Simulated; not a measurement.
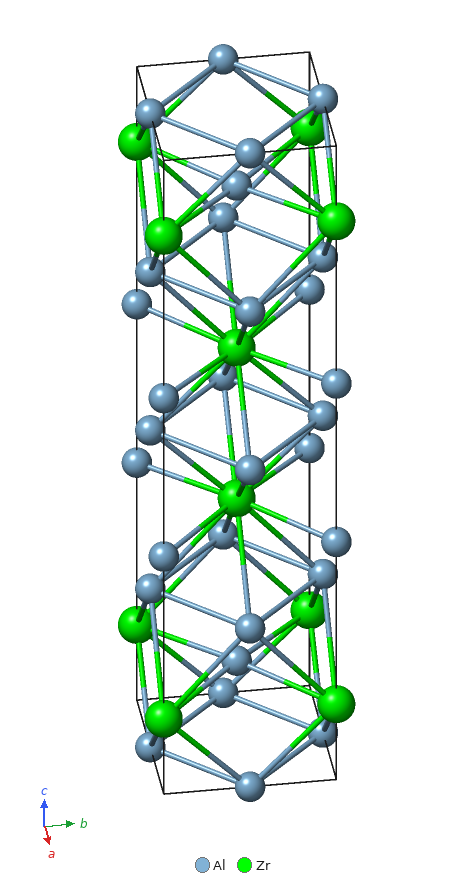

We look at a ball-and-stick model of the crystal from a general direction. The edges of the conventional unit cell are marked.

Cell parameters: a = 4.05 Å, b = 4.05 Å, c = 17.51 Å, α = 90.00°, β = 90.00°, γ = 90.00°.

The composition is ZrAl3.

What kind of lattice is this?

Answer. Body-centred tetragonal.

State the space group and its number.

Answer. I4/mmm (No. 139), with Al on 4c, Al on 4d, Al on 4e and Zr on 4e.

The picture shows a structure as deposited in the Crystallography Open Database, scaled to 104.0 % of the listed volume; the geometry isn't optimised. The program was used for an electronic-structure calculation on it.

At this level of theory the cell isn't at rest (stretched, at -4 GPa), so its distances can differ from those at equilibrium, the more so the softer the solid.

Timing: the run behind this (8 atoms in its input) needed 4.6 min on one thread (processor not recorded). The program was a development build.
